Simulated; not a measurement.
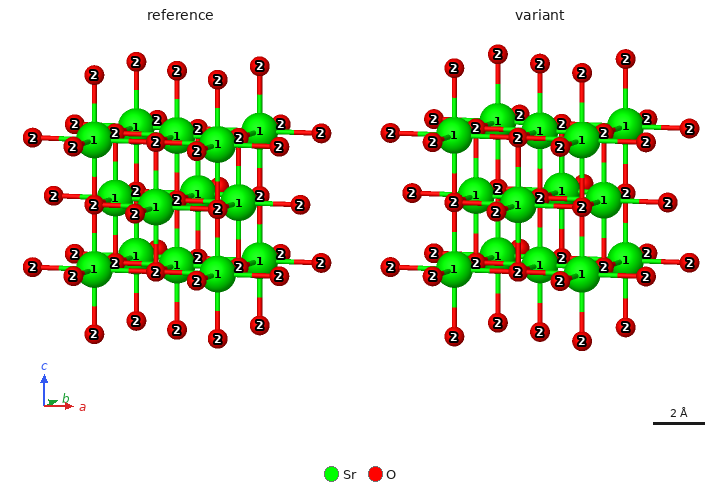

Left: a symmetric starting cell of SrO. Right: the same structure after one change, at the same scale. A ball-and-stick model of the conventional cell (4 times the calculation's cell), seen slightly off an axis. Lengths and directions refer to the drawn axes.

The calculation used DFT PBE, scalar-relativistic, plane waves, PAW. Settings: plane-wave cutoff 420 eV; k-point mesh 8 × 8 × 8; occupations gaussian; smearing width 0.02 eV; no spin polarisation.

**What distinguishes the right structure from the left one?**

All lengths are scaled by +3.6 % (volume +11.1 %), the atoms keeping their fractional coordinates. No relaxation follows. The starting cell wasn't computed here and needn't be at equilibrium, so the pressure needn't be due to the change alone.

**And its effect?**

The pressure is −5.2 GPa (not all of it need come from the change, since the unchanged cell can be under pressure at this level too). All forces vanish by symmetry. Near-neighbour distances before and after: O–Sr 2.570 → 2.662 Å. The space group stays Fm-3m (No. 225).

Time and hardware: the PBE single point behind this (2 atoms in its input) took 2 s of wall time on one thread (processor not recorded). The program was a development build.
